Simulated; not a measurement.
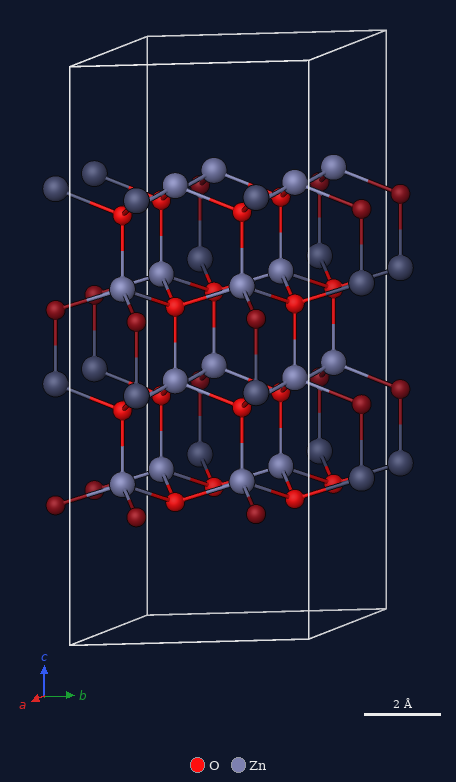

Fig. 1: The structure as given in the input (ball-and-stick view of the 2 × 2 repeat of the cell, with the vacuum cut short, seen slightly off an axis; neighbours outside the cell are drawn fainter). Near neighbours in the crystal (not all of them lie inside the picture): O has 3 Zn at 1.97 Å; Zn has 4 O at 1.97 to 1.98 Å; O has 4 Zn at 1.97 to 1.98 Å; Zn has 3 O at 1.97 Å.

**Run report: ZnO, geometry relaxation (part 1 of 3)**

- system: ZnO (slab, 8 atoms in the cell)
- method: DFT PBEsol, scalar-relativistic, plane waves, PAW, no spin polarisation

The structure derives from an entry of the Crystallography Open Database. The input holds or restrains some coordinates. It belongs to a series of runs on one base structure; here: clean slab, lower half held.

Log:
```
Engine: dft, aarch64-unknown-linux-gnu
Pseudopotentials: kind: paw
Pseudopotential: O, paw, valence charge 6, recommended cutoff 420 eV (normal), O.paw
Pseudopotential: Zn, paw, valence charge 12, recommended cutoff 420 eV (normal), Zn.paw
Functional definition: PBEsol
  exchange = pbesol_x
  correlation = pbesol_c
Crystal: 8 atoms, lattice volume = 229.973 Å³
Basis set: ecut = 420 eV, 4609 PW (Γ), exchange–correlation on 48×48×360 points (8 copies of the dense FFT grid, shifted against one another)
Bands: 44, of which v1, the nominal top of the filled ones, is band 36 counted from 1 (35 counted from 0)
Symmetry: 6 space group operations
Space group: P3m1 (ITA 156), of the structure as read, at distance tolerance 6.1e-5 Å
k-points: 12 of 81 (time reversal used)
Non-local potential: O, projectors of the file, l = 0: 2, l = 1: 2, l = 2: 1
Non-local potential: Zn, projectors of the file, l = 0: 2, l = 1: 2, l = 2: 3, l = 3: 1
PAW form: soft (Blöchl's): semilocal exchange-correlation on the pseudo side does not see the compensation charge
PAW frozen core: O, regenerated for the run's functional, and the local potential with it (the file was generated under x = pbe(κ = 0.804, μ = 0.2195149727645171), c = pbe(β = 0.06672455060314922))
PAW frozen core: Zn, regenerated for the run's functional, and the local potential with it (the file was generated under x = pbe(κ = 0.804, μ = 0.2195149727645171), c = pbe(β = 0.06672455060314922))
PAW one-centre angular grid: O, 110 points (default); XC on 64 Gauss nodes
PAW one-centre angular grid: Zn, 590 points (default); XC on 64 Gauss nodes
Initial density: superposition of atomic densities (neutral atoms: chi_scale 0, normalization atom), corrected by the library's trained network
Initial wavefunctions: pseudopotential atomic-orbital guess
Functional: x = pbesol(κ = 0.804, μ = 0.12345679012345678), c = pbesol(β = 0.046)
SCF iter   1: F=—  HF=-15366.319328 eV  |F-HF|=—  |Δ(HF+E_count)|=         —  Δρ=9.37e-3  dr2=4.87e-1  ethr=1.77e-3  p=0.189 e·Å  D=1.49e-1 V/Å  ΔV_dip=-3.78 eV  dr2_dipole=2.23e-1  V_vac-E_F(+/−)=4.01/7.79 eV  ⟨swp⟩=9.5  Hψ=2820  notcnv=0  defer=8
efield: sawtooth ramp at fractional position 0.9800 (placed from the atoms, in the widest stretch of the axis that holds none; the zero of the levels goes with the place), width 0.0400; the density the first Hamiltonian is built on has a dipole p = 0.189 e·Å; the dipole correction subtracts the counter field D = 1.49e-1 V/Å, which shifts the + side's vacuum level by -3.78 eV against the − side's; the planar-averaged density in the ramp window peaks in size at 1.4e-5 e/Å³
preconditioner: auto → LDOS  [insulator: Δε(μ)=0.064 eV  Ē_g=11.518 eV  σ=0.050 eV  W_gap=0.61  n_scr=24 (ndim 8)  ℏωp=20.8 eV  f_vac=0.554  D(μ)=3.03/eV (n_scr^D=12)  ε∞_Penn≈4.3  β→1.0]
SCF iter   2: F=—  HF=-15366.328698 eV  |F-HF|=—  |Δ(HF+E_count)|=   9.37e-3  Δρ=1.28e-2  dr2=3.99e-1  ethr=6.77e-4  p=0.226 e·Å  D=1.78e-1 V/Å  ΔV_dip=-4.54 eV  dr2_dipole=7.76e-2  V_vac-E_F(+/−)=3.69/8.23 eV  ⟨swp⟩=2.8  Hψ=1184  notcnv=0  defer=28
SCF iter   3: F=—  HF=-15366.251658 eV  |F-HF|=—  |Δ(HF+E_count)|=   7.70e-2  Δρ=3.01e-3  dr2=6.43e-2  ethr=5.54e-4  p=0.219 e·Å  D=1.72e-1 V/Å  ΔV_dip=-4.38 eV  dr2_dipole=2.26e-2  V_vac-E_F(+/−)=3.75/8.13 eV  ⟨swp⟩=2.0  Hψ=943  notcnv=0  defer=28
SCF iter   4: F=—  HF=-15366.250621 eV  |F-HF|=—  |Δ(HF+E_count)|=   1.04e-3  Δρ=1.58e-3  dr2=1.07e-2  ethr=8.93e-5  p=0.218 e·Å  D=1.71e-1 V/Å  ΔV_dip=-4.36 eV  dr2_dipole=5.85e-8  V_vac-E_F(+/−)=3.77/8.14 eV  ⟨swp⟩=1.8  Hψ=623  notcnv=0  defer=27
SCF iter   5: F=—  HF=-15366.250141 eV  |F-HF|=—  |Δ(HF+E_count)|=   4.80e-4  Δρ=9.17e-4  dr2=3.34e-3  ethr=1.48e-5  p=0.223 e·Å  D=1.76e-1 V/Å  ΔV_dip=-4.47 eV  dr2_dipole=1.07e-3  V_vac-E_F(+/−)=3.73/8.20 eV  ⟨swp⟩=2.3  Hψ=952  notcnv=0  defer=27
SCF iter   6: F=—  HF=-15366.250031 eV  |F-HF|=—  |Δ(HF+E_count)|=   1.09e-4  Δρ=7.23e-4  dr2=1.55e-3  ethr=4.63e-6  p=0.225 e·Å  D=1.77e-1 V/Å  ΔV_dip=-4.51 eV  dr2_dipole=3.23e-4  V_vac-E_F(+/−)=3.70/8.21 eV  ⟨swp⟩=2.0  Hψ=927  notcnv=0  defer=27
SCF iter   7: F=—  HF=-15366.249864 eV  |F-HF|=—  |Δ(HF+E_count)|=   1.68e-4  Δρ=4.68e-4  dr2=4.19e-4  ethr=2.16e-6  p=0.227 e·Å  D=1.78e-1 V/Å  ΔV_dip=-4.54 eV  dr2_dipole=8.72e-7  V_vac-E_F(+/−)=3.67/8.21 eV  ⟨swp⟩=2.0  Hψ=909  notcnv=0  defer=27
SCF iter   8: F=—  HF=-15366.249820 eV  |F-HF|=—  |Δ(HF+E_count)|=   4.40e-5  Δρ=3.43e-4  dr2=2.41e-4  ethr=5.83e-7  p=0.227 e·Å  D=1.79e-1 V/Å  ΔV_dip=-4.55 eV  dr2_dipole=4.08e-6  V_vac-E_F(+/−)=3.66/8.21 eV  ⟨swp⟩=2.1  Hψ=827  notcnv=0  defer=27
SCF iter   9: F=—  HF=-15366.249826 eV  |F-HF|=—  |Δ(HF+E_count)|=   6.85e-6  Δρ=1.88e-4  dr2=1.07e-4  ethr=3.35e-7  p=0.228 e·Å  D=1.79e-1 V/Å  ΔV_dip=-4.56 eV  dr2_dipole=2.73e-5  V_vac-E_F(+/−)=3.64/8.20 eV  ⟨swp⟩=2.0  Hψ=930  notcnv=0  defer=27
SCF iter  10: F=—  HF=-15366.249838 eV  |F-HF|=—  |Δ(HF+E_count)|=   1.16e-5  Δρ=1.10e-4  dr2=2.53e-5  ethr=1.48e-7  p=0.228 e·Å  D=1.79e-1 V/Å  ΔV_dip=-4.56 eV  dr2_dipole=1.54e-7  V_vac-E_F(+/−)=3.64/8.20 eV  ⟨swp⟩=2.4  Hψ=858  notcnv=0  defer=27
SCF iter  11: F=-15366.249839 eV  HF=-15366.249840 eV  |F-HF|=7.69e-7  |Δ(HF+E_count)|=   2.01e-6  Δρ=6.79e-5  dr2=1.15e-5  ethr=3.12e-8  p=0.228 e·Å  D=1.79e-1 V/Å  ΔV_dip=-4.56 eV  dr2_dipole=6.74e-7  V_vac-E_F(+/−)=3.64/8.20 eV  ⟨swp⟩=22.4  Hψ=6544  notcnv=0
SCF 1 converged in 11 iterations: F = -15366.249839 eV  dr2 = 1.15e-5
  greatest PAW one-centre occupation: 0.988 electrons in one spin orbital (limit 2), on the Zn atom at site 7 (counted from 0), in its partial waves of l = 2
relax step   1: F+E_penalty+E_count = -15366.24983933 eV  Δ(F+E_penalty+E_count) = +0.000e0 eV  max|allowed force component| = 1.067e0 eV/Å  Δτ_max = 0.0000 Å  (11 SCF iters, dr2 threshold 2.25e-5 eV, accepted)
Initial density: handed on by an earlier stage of this run
Initial wavefunctions: those handed on with the density
iter 1 solved again at ethr=4.24e-4 eV; its pass at ethr=3.10e-3 eV (dr2=3.05e-1 eV) is discarded
SCF iter   1: F=—  HF=-15366.303631 eV  |F-HF|=—  |Δ(HF+E_count)|=         —  Δρ=3.54e-3  dr2=2.84e-1  ethr=4.24e-4  p=0.228 e·Å  D=1.79e-1 V/Å  ΔV_dip=-4.56 eV  dr2_dipole=1.58e-1  V_vac-E_F(+/−)=3.61/8.16 eV  ⟨swp⟩=1.0  Hψ=1517  notcnv=0  defer=28
efield: sawtooth ramp at fractional position 0.9800 (handed on by an earlier solve), width 0.0400; the density the first Hamiltonian is built on has a dipole p = 0.228 e·Å; the dipole correction subtracts the counter field D = 1.79e-1 V/Å, which shifts the + side's vacuum level by -4.56 eV against the − side's; the planar-averaged density in the ramp window peaks in size at 4.0e-6 e/Å³
preconditioner: auto → LDOS  [insulator: Δε(μ)=0.073 eV  Ē_g=11.434 eV  σ=0.050 eV  W_gap=0.65  n_scr=24 (ndim 8)  ℏωp=20.8 eV  f_vac=0.557  D(μ)=2.64/eV (n_scr^D=10)  ε∞_Penn≈4.3  β→1.0]
SCF iter   2: F=—  HF=-15366.299502 eV  |F-HF|=—  |Δ(HF+E_count)|=   4.13e-3  Δρ=2.97e-3  dr2=2.36e-1  ethr=3.95e-4  p=0.237 e·Å  D=1.87e-1 V/Å  ΔV_dip=-4.75 eV  dr2_dipole=1.37e-1  V_vac-E_F(+/−)=3.47/8.22 eV  ⟨swp⟩=2.2  Hψ=566  notcnv=0  defer=29
SCF iter   3: F=—  HF=-15366.297404 eV  |F-HF|=—  |Δ(HF+E_count)|=   2.10e-3  Δρ=5.16e-4  dr2=3.70e-3  ethr=3.27e-4  p=0.232 e·Å  D=1.83e-1 V/Å  ΔV_dip=-4.65 eV  dr2_dipole=1.79e-3  V_vac-E_F(+/−)=3.54/8.20 eV  ⟨swp⟩=2.1  Hψ=681  notcnv=0  defer=29
SCF iter   4: F=—  HF=-15366.297305 eV  |F-HF|=—  |Δ(HF+E_count)|=   9.90e-5  Δρ=2.61e-4  dr2=2.10e-4  ethr=5.14e-6  p=0.233 e·Å  D=1.83e-1 V/Å  ΔV_dip=-4.67 eV  dr2_dipole=4.54e-6  V_vac-E_F(+/−)=3.54/8.20 eV  ⟨swp⟩=2.3  Hψ=747  notcnv=0  defer=29
SCF iter   5: F=—  HF=-15366.297274 eV  |F-HF|=—  |Δ(HF+E_count)|=   3.10e-5  Δρ=1.07e-4  dr2=2.43e-4  ethr=2.92e-7  p=0.233 e·Å  D=1.83e-1 V/Å  ΔV_dip=-4.67 eV  dr2_dipole=1.29e-4  V_vac-E_F(+/−)=3.54/8.20 eV  ⟨swp⟩=2.3  Hψ=873  notcnv=0  defer=29
SCF iter   6: F=-15366.297247 eV  HF=-15366.297269 eV  |F-HF|=2.15e-5  |Δ(HF+E_count)|=   5.57e-6  Δρ=5.09e-5  dr2=1.98e-5  ethr=9.87e-8  p=0.233 e·Å  D=1.83e-1 V/Å  ΔV_dip=-4.66 eV  dr2_dipole=2.97e-6  V_vac-E_F(+/−)=3.54/8.20 eV  ⟨swp⟩=20.2  Hψ=6182  notcnv=0
SCF 2 converged in 6 iterations: F = -15366.297247 eV  dr2 = 1.98e-5
relax step   2: F+E_penalty+E_count = -15366.29724699 eV  Δ(F+E_penalty+E_count) = -4.741e-2 eV  max|allowed force component| = 8.601e-1 eV/Å  Δτ_max = 0.0413 Å  (6 SCF iters, dr2 threshold 7.11e-5 eV, accepted)
iter 1 solved again at ethr=1.04e-3 eV; its pass at ethr=3.10e-3 eV (dr2=7.49e-1 eV) is discarded
SCF iter   1: F=—  HF=-15366.440426 eV  |F-HF|=—  |Δ(HF+E_count)|=         —  Δρ=7.99e-3  dr2=7.50e-1  ethr=1.04e-3  p=0.233 e·Å  D=1.83e-1 V/Å  ΔV_dip=-4.66 eV  dr2_dipole=3.04e-1  V_vac-E_F(+/−)=3.45/8.12 eV  ⟨swp⟩=1.0  Hψ=2153  notcnv=0  defer=23
efield: sawtooth ramp at fractional position 0.9800 (handed on by an earlier solve), width 0.0400; the density the first Hamiltonian is built on has a dipole p = 0.233 e·Å; the dipole correction subtracts the counter field D = 1.83e-1 V/Å, which shifts the + side's vacuum level by -4.66 eV against the − side's; the planar-averaged density in the ramp window peaks in size at 7.5e-6 e/Å³
preconditioner: auto → LDOS  [insulator: Δε(μ)=0.084 eV  Ē_g=11.435 eV  σ=0.050 eV  W_gap=0.72  n_scr=24 (ndim 8)  ℏωp=20.8 eV  f_vac=0.557  D(μ)=1.73/eV (n_scr^D=8)  ε∞_Penn≈4.3  β→1.0]
SCF iter   2: F=—  HF=-15366.395374 eV  |F-HF|=—  |Δ(HF+E_count)|=   4.51e-2  Δρ=4.35e-3  dr2=1.30e-1  ethr=1.04e-3  p=0.250 e·Å  D=1.97e-1 V/Å  ΔV_dip=-5.01 eV  dr2_dipole=3.96e-2  V_vac-E_F(+/−)=3.20/8.21 eV  ⟨swp⟩=2.3  Hψ=673  notcnv=0  defer=23
SCF iter   3: F=—  HF=-15366.388009 eV  |F-HF|=—  |Δ(HF+E_count)|=   7.36e-3  Δρ=2.08e-3  dr2=1.46e-2  ethr=1.81e-4  p=0.246 e·Å  D=1.94e-1 V/Å  ΔV_dip=-4.93 eV  dr2_dipole=2.31e-3  V_vac-E_F(+/−)=3.26/8.19 eV  ⟨swp⟩=3.1  Hψ=1069  notcnv=0  defer=31
SCF iter   4: F=—  HF=-15366.385089 eV  |F-HF|=—  |Δ(HF+E_count)|=   2.92e-3  Δρ=9.93e-4  dr2=3.74e-3  ethr=2.03e-5  p=0.249 e·Å  D=1.96e-1 V/Å  ΔV_dip=-4.98 eV  dr2_dipole=1.22e-3  V_vac-E_F(+/−)=3.20/8.18 eV  ⟨swp⟩=2.0  Hψ=941  notcnv=0  defer=31
SCF iter   5: F=—  HF=-15366.384629 eV  |F-HF|=—  |Δ(HF+E_count)|=   4.60e-4  Δρ=2.70e-4  dr2=9.03e-4  ethr=5.20e-6  p=0.250 e·Å  D=1.96e-1 V/Å  ΔV_dip=-5.00 eV  dr2_dipole=5.18e-4  V_vac-E_F(+/−)=3.18/8.18 eV  ⟨swp⟩=2.0  Hψ=913  notcnv=0  defer=31
SCF iter   6: F=—  HF=-15366.384653 eV  |F-HF|=—  |Δ(HF+E_count)|=   2.37e-5  Δρ=1.25e-4  dr2=1.56e-4  ethr=1.25e-6  p=0.251 e·Å  D=1.97e-1 V/Å  ΔV_dip=-5.02 eV  dr2_dipole=9.01e-5  V_vac-E_F(+/−)=3.16/8.18 eV  ⟨swp⟩=1.8  Hψ=576  notcnv=0  defer=31
SCF iter   7: F=-15366.384647 eV  HF=-15366.384678 eV  |F-HF|=3.05e-5  |Δ(HF+E_count)|=   2.51e-5  Δρ=6.41e-5  dr2=2.68e-5  ethr=6.42e-8  p=0.252 e·Å  D=1.98e-1 V/Å  ΔV_dip=-5.04 eV  dr2_dipole=1.00e-5  V_vac-E_F(+/−)=3.14/8.18 eV  ⟨swp⟩=21.8  Hψ=6293  notcnv=0
SCF 3 converged in 7 iterations: F = -15366.384647 eV  dr2 = 2.68e-5
  greatest PAW one-centre occupation: 0.988 electrons in one spin orbital (limit 2), on the Zn atom at site 3 (counted from 0), in its partial waves of l = 2
relax step   3: F+E_penalty+E_count = -15366.38464740 eV  Δ(F+E_penalty+E_count) = -8.740e-2 eV  max|allowed force component| = 2.726e-1 eV/Å  Δτ_max = 0.1463 Å  (7 SCF iters, dr2 threshold 4.62e-5 eV, accepted)
iter 1 solved again at ethr=4.43e-4 eV; its pass at ethr=3.10e-3 eV (dr2=3.19e-1 eV) is discarded
```

A run of the PBEsol relaxation behind this (8 atoms in its input) took 55 s on 2 threads of Arm Neoverse V1, with a peak memory of 0.5 GiB. The command was `dft run input.yaml --threads 2 --pin off --max-ram 5120MiB --backend cpu --events-out ev --progress --plain --runs-dir out`. The host was shared with other jobs. The program was a development build.
